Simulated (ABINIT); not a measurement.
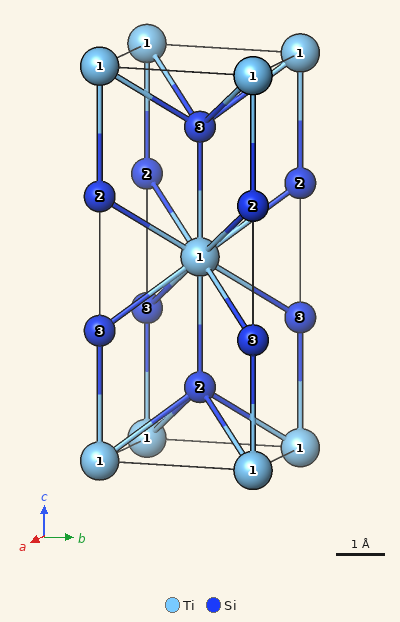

**Figure 1.** The structure as given in the input (ball-and-stick view of the cell 2 times as large as that of the calculation, set on its symmetry axes, seen slightly off an axis; atoms are numbered from 1 in the order of the input).

# Single-point calculation, with input and output: TiSi$_{2}$

- system: TiSi$_{2}$ (Immm, 3 atoms in the cell)
- method: Kohn-Sham DFT of a periodic cell, PBEsol, PseudoDojo NC SR PBEsol v0.4 stringent, no spin polarisation (ABINIT 10.8.3)

The structure derives from a Materials Project entry.

**What the program printed**
```
.Version 10.8.3 of ABINIT
 Symmetries : space group Im m m (# 71); Bravais oI (body-center ortho.)
================================================================================
 Values of the parameters that define the memory need of the present run
     intxc =       0    ionmov =       0      iscf =       7    lmnmax =       6
     lnmax =       6     mgfft =      54  mpssoang =       3    mqgrid =    3001
     natom =       3  nloc_mem =       1    nspden =       1   nspinor =       1
    nsppol =       1      nsym =       8    n1xccc =    2501    ntypat =       2
    occopt =       3   xclevel =       2
       mpw =        3247          nfft =      157464          nkpt =         125
================================================================================
================================================================================

--------------------------------------------------------------------------------
------------- Echo of variables that govern the present computation ------------
--------------------------------------------------------------------------------
 -outvars: echo values of preprocessed input variables --------
            acell      9.0317016725E+00  9.0317016725E+00  9.0317016725E+00 Bohr
              amu      4.78800000E+01  2.80855000E+01
          chkprim           0
      chksymtnons           0
             ecut      3.80000000E+01 Hartree
           enunit           1
                       outvar_i_n : Printing only first  50 k-points.
              ixc     -116133
                       outvar_i_n : Printing only first  50 k-points.
         kptrlatt        9    0    0      0    9    0      0    0    9
          kptrlen      5.00998446E+01
            natom           3
            nband          14
            ngfft          54      54      54
             nkpt         125
            nstep         100
             nsym           8
           ntypat           2
                       prtocc : prtvol=0, do not print more k-points.
           occopt           3
           prtden           0
        prtebands           0
           prteig           0
            prtwf           0
            rprim     -3.0817278950E-01  3.5823335510E-01  8.8130493880E-01
                       3.0817278950E-01 -3.5823335510E-01  8.8130493880E-01
                       3.0817278950E-01  3.5823335510E-01 -8.8130493880E-01
          spgroup          71
           tolsym      1.00000000E-06
           tolvrs      1.00000000E-10
           tsmear      1.83746611E-03 Hartree
            typat      1  2  2
                       outvars : Printing only first  50 k-points.
           xangst      0.0000000000E+00  0.0000000000E+00  0.0000000000E+00
                      -6.2407327604E-17 -4.8374210322E-17  5.6448483050E+00
                       2.7095575888E-17  7.1330806411E-17  2.7793176951E+00
            xcart      0.0000000000E+00  0.0000000000E+00  0.0000000000E+00
                      -1.1793275742E-16 -9.1414009066E-17  1.0667217319E+01
                       5.1203217653E-17  1.3479568846E-16  5.2521492606E+00
             xred      0.0000000000E+00  0.0000000000E+00  0.0000000000E+00
                       6.7007800000E-01  6.7007800000E-01 -1.5691260205E-17
                       3.2992200000E-01  3.2992200000E-01  1.5982101910E-17
            znucl       22.00000   14.00000

================================================================================

 chkinp: Checking input parameters for consistency.

================================================================================
== DATASET  1 ==================================================================

--- !DatasetInfo
iteration_state: {dtset: 1, }
dimensions: {natom: 3, nkpt: 125, mband: 14, nsppol: 1, nspinor: 1, nspden: 1, mpw: 3247, }
cutoff_energies: {ecut:  38.0, pawecutdg:  -1.0, }
electrons: {nelect:   2.00000000E+01, charge:   0.00000000E+00, occopt:   3.00000000E+00, tsmear:   1.83746611E-03, }
meta: {optdriver: 0, ionmov: 0, optcell: 0, iscf: 7, paral_kgb: 0, }
...

 Real(R)+Recip(G) space primitive vectors, cartesian coordinates (Bohr,Bohr^-1):
 R(1)= -2.7833247  3.2354568  7.9596833  G(1)=  0.0000000  0.1545377  0.0628166
 R(2)=  2.7833247 -3.2354568  7.9596833  G(2)=  0.1796413  0.0000000  0.0628166
 R(3)=  2.7833247  3.2354568 -7.9596833  G(3)=  0.1796413  0.1545377  0.0000000
 Unit cell volume ucvol=  2.8671820E+02 bohr^3
 Angles (23,13,12)=  1.44101702E+02  1.38016520E+02  5.63996395E+01 degrees

 getcut: wavevector=  0.0000  0.0000  0.0000  ngfft=  54  54  54
         ecut(hartree)=     38.000   => boxcut(ratio)=   2.15468

--- Pseudopotential description ------------------------------------------------
- pspini: atom type   1  psp file is ./Ti.upf
12 -116133 2 -1 1586                          pspcod,pspxc,lmax,lloc,mmax
     nproj     2     2     2

- pspini: atom type   2  psp file is ./Si.upf
12 -116133 2 -1 1510                          pspcod,pspxc,lmax,lloc,mmax
     nproj     2     2     2

   6.09971500E+02                                ecore*ucvol(ha*bohr**3)
--------------------------------------------------------------------------------

================================================================================

--- !BeginCycle
iteration_state: {dtset: 1, }
solver: {iscf: 7, nstep: 100, nline: 4, wfoptalg: 0, }
tolerances: {tolvrs: 1.00E-10, }
...

     iter   Etot(hartree)      deltaE(h)  residm     vres2
 ETOT  1  -67.704119880790    -6.770E+01 1.109E-01 3.126E+02
 ETOT  2  -67.461585223737     2.425E-01 1.093E-01 5.219E+03
 ETOT  3  -67.796414608167    -3.348E-01 1.791E-02 3.229E+02
 ETOT  4  -67.818781485431    -2.237E-02 1.796E-02 1.611E+00
 ETOT  5  -67.818990028105    -2.085E-04 1.272E-02 1.830E-02
 ETOT  6  -67.818999316730    -9.289E-06 6.522E-03 2.225E-02
 ETOT  7  -67.819001426915    -2.110E-06 2.073E-03 2.599E-03
 ETOT  8  -67.819001632644    -2.057E-07 3.769E-03 1.160E-03
 ETOT  9  -67.819001719743    -8.710E-08 2.050E-03 1.213E-05
 ETOT 10  -67.819001722716    -2.973E-09 3.143E-03 6.763E-07
 ETOT 11  -67.819001723129    -4.129E-10 1.546E-03 1.018E-07
 ETOT 12  -67.819001723203    -7.392E-11 1.478E-03 3.899E-09
 ETOT 13  -67.819001723216    -1.320E-11 1.390E-03 4.400E-12

 At SCF step   13       vres2   =  4.40E-12 < tolvrs=  1.00E-10 =>converged.

 Cartesian components of stress tensor (hartree/bohr^3)
  sigma(1 1)=  1.14638520E-04  sigma(3 2)=  0.00000000E+00
  sigma(2 2)=  1.15789799E-04  sigma(3 1)=  0.00000000E+00
  sigma(3 3)=  1.55068615E-04  sigma(2 1)=  0.00000000E+00

--- !ResultsGS
iteration_state: {dtset: 1, }
comment   : Summary of ground state results
lattice_vectors:
- [ -2.7833247,   3.2354568,   7.9596833, ]
- [  2.7833247,  -3.2354568,   7.9596833, ]
- [  2.7833247,   3.2354568,  -7.9596833, ]
lattice_lengths: [   9.03170,    9.03170,    9.03170, ]
lattice_angles: [144.102, 138.017,  56.400, ] # degrees, (23, 13, 12)
lattice_volume:   2.8671820E+02
convergence: {deltae: -1.320E-11, res2:  4.400E-12, residm:  1.390E-03, diffor: null, }
etotal    :  -6.78190017E+01
entropy   :   0.00000000E+00
fermie    :   3.47634009E-01
cartesian_stress_tensor: # hartree/bohr^3
- [  1.14638520E-04,   0.00000000E+00,   0.00000000E+00, ]
- [  0.00000000E+00,   1.15789799E-04,   0.00000000E+00, ]
- [  0.00000000E+00,   0.00000000E+00,   1.55068615E-04, ]
pressure_GPa:  -3.7806E+00
xred      :
- [  0.0000E+00,   0.0000E+00,   0.0000E+00, Ti]
- [  6.7008E-01,   6.7008E-01,  -1.5691E-17, Si]
- [  3.2992E-01,   3.2992E-01,   1.5982E-17, Si]
cartesian_forces: # hartree/bohr
- [ -1.03875980E-19,  -1.70799047E-20,   7.22801448E-20, ]
- [ -9.76799967E-20,  -6.61751003E-20,  -1.17423783E-03, ]
- [  2.01555976E-19,   8.32550050E-20,   1.17423783E-03, ]
force_length_stats: {min:   1.27696365E-19, max:   1.17423783E-03, mean:   7.82825217E-04, }
...

 Integrated electronic density in atomic spheres:
 ------------------------------------------------
 Atom  Sphere_radius  Integrated_density
    1        2.00000          9.57335421
    2        2.00000          1.72441604
    3        2.00000          1.72441604
================================================================================

 ----iterations are completed or convergence reached----

 Mean square residual over all n,k,spin=   57.277E-07; max=  13.899E-04
 reduced coordinates (array xred) for    3 atoms
       0.000000000000      0.000000000000      0.000000000000
       0.670078000000      0.670078000000     -0.000000000000
       0.329922000000      0.329922000000      0.000000000000
 rms dE/dt=  7.6314E-03; max dE/dt=  9.3466E-03; dE/dt below (all hartree)
    1      -0.000000000000     -0.000000000000     -0.000000000000
    2       0.009346561201      0.009346561201     -0.009346561201
    3      -0.009346561201     -0.009346561201      0.009346561201

 cartesian coordinates (angstrom) at end:
    1      0.00000000000000     0.00000000000000     0.00000000000000
    2     -0.00000000000000    -0.00000000000000     5.64484830503210
    3      0.00000000000000     0.00000000000000     2.77931769509341

 cartesian forces (hartree/bohr) at end:
    1     -0.00000000000000    -0.00000000000000     0.00000000000000
    2     -0.00000000000000    -0.00000000000000    -0.00117423782594
    3      0.00000000000000     0.00000000000000     0.00117423782594
 frms,max,avg= 5.5354102E-04 1.1742378E-03   0.000E+00  0.000E+00  0.000E+00 h/b

 cartesian forces (eV/Angstrom) at end:
    1     -0.00000000000000    -0.00000000000000     0.00000000000000
    2     -0.00000000000000    -0.00000000000000    -0.06038173675987
    3      0.00000000000000     0.00000000000000     0.06038173675987
 frms,max,avg= 2.8464224E-02 6.0381737E-02   0.000E+00  0.000E+00  0.000E+00 e/A
 length scales=  9.031701672464  9.031701672464  9.031701672464 bohr
              =  4.779370697500  4.779370697500  4.779370697500 angstroms
 Fermi (or HOMO) energy (eV) =   9.45960   Average Vxc (eV)= -11.68872
 Eigenvalues (   eV  ) for nkpt= 125  k points:
 kpt#   1, nband= 14, wtk=  0.00137, kpt=  0.0000  0.0000  0.0000 (reduced coord)
 -46.55611  -22.99901  -22.97618  -22.72981   -3.10077    4.70663    5.32162    7.30916
   8.82813   10.21236   11.48870   11.86886   12.59135   13.30516
 prteigrs : prtvol=0 or 1, do not print more k-points.

--- !EnergyTerms
iteration_state     : {dtset: 1, }
comment             : Components of total free energy in Hartree
kinetic             :  2.67301460914865E+01
hartree             :  1.62592669202915E+01
xc                  : -1.18495025463515E+01
Ewald energy        : -4.87753052529747E+01
psp_core            :  2.12742514007286E+00
local_psp           : -5.39421199647690E+01
non_local_psp       :  1.63146334355177E+00
internal            : -6.78186262686925E+01
'-kT*entropy'       : -3.75454523324516E-04
total_energy        : -6.78190017232158E+01
total_energy_eV     : -1.84544905070728E+03
band_energy         : -6.15772711225457E+00
...

 Cartesian components of stress tensor (hartree/bohr^3)
  sigma(1 1)=  1.14638520E-04  sigma(3 2)=  0.00000000E+00
  sigma(2 2)=  1.15789799E-04  sigma(3 1)=  0.00000000E+00
  sigma(3 3)=  1.55068615E-04  sigma(2 1)=  0.00000000E+00

-Cartesian components of stress tensor (GPa)         [Pressure= -3.7806E+00 GPa]
- sigma(1 1)=  3.37278170E+00  sigma(3 2)=  0.00000000E+00
- sigma(2 2)=  3.40665352E+00  sigma(3 1)=  0.00000000E+00
- sigma(3 3)=  4.56227617E+00  sigma(2 1)=  0.00000000E+00

== END DATASET(S) ==============================================================
================================================================================

 -outvars: echo values of variables after computation  --------
            acell      9.0317016725E+00  9.0317016725E+00  9.0317016725E+00 Bohr
           etotal     -6.7819001723E+01
            fcart     -1.0387597951E-19 -1.7079904730E-20  7.2280144833E-20
                      -9.7679996745E-20 -6.6175100306E-20 -1.1742378259E-03
                       2.0155597625E-19  8.3255005036E-20  1.1742378259E-03
            rprim     -3.0817278950E-01  3.5823335510E-01  8.8130493880E-01
                       3.0817278950E-01 -3.5823335510E-01  8.8130493880E-01
                       3.0817278950E-01  3.5823335510E-01 -8.8130493880E-01
           strten      1.1463851992E-04  1.1578979949E-04  1.5506861529E-04
                       0.0000000000E+00  0.0000000000E+00  0.0000000000E+00
           xangst      0.0000000000E+00  0.0000000000E+00  0.0000000000E+00
                      -6.2407327604E-17 -4.8374210322E-17  5.6448483050E+00
                       2.7095575888E-17  7.1330806411E-17  2.7793176951E+00
             xred      0.0000000000E+00  0.0000000000E+00  0.0000000000E+00
                       6.7007800000E-01  6.7007800000E-01 -1.5691260205E-17
                       3.2992200000E-01  3.2992200000E-01  1.5982101910E-17
 Calculation completed.
```

The run was set up as follows.

**Input**
```
# Pseudopotentials
pp_dirpath "./"
pseudos "Ti.upf, Si.upf"

# Structure
acell 4.7793706975 4.7793706975 4.7793706975 Angstrom
rprim
    -0.3081727895     0.3582333551     0.8813049388
     0.3081727895    -0.3582333551     0.8813049388
     0.3081727895     0.3582333551    -0.8813049388
ntypat 2
znucl 22 14
natom 3
typat 1 2 2
xred
     0.0000000000     0.0000000000     0.0000000000
     0.6700780000     0.6700780000     0.0000000000
     0.3299220000     0.3299220000     0.0000000000
chkprim 0
chksymtnons 0
tolsym 1.0e-6

# Plane-wave basis
ecut 38.0

# k points
kptopt 1
ngkpt 9 9 9
nshiftk 1
shiftk 0.0 0.0 0.0

# Exchange and correlation
ixc -116133

# Bands and occupations
nband 14
occopt 3
tsmear 0.05 eV

# SCF cycle
nstep 100
tolvrs 1.0e-10

# Output
iomode 3
prtwf 0
prtden 0
prteig 0
prtebands 0
enunit 1
```

Command:
```bash
abinit run.abi > log 2>&1
```

**Summary**

| quantity | value |
| --- | --- |
| outcome | converged |
| space group (tolerance 0.01 Å) | Immm (71) |
| electrons treated | 20 |
| free energy | −1845.4491 eV |
| Fermi energy | 9.460 eV |
| gap on the k-point mesh | none (metallic) |
| pressure | −3.78 GPa |
| largest force (length of the vector) | 0.060 eV/Å |
| hardware | 1 thread of Intel Xeon (Granite Rapids), 32 GiB of memory available, shared host |
| wall time | 4.2 min |
| peak memory | 0.19 GiB |
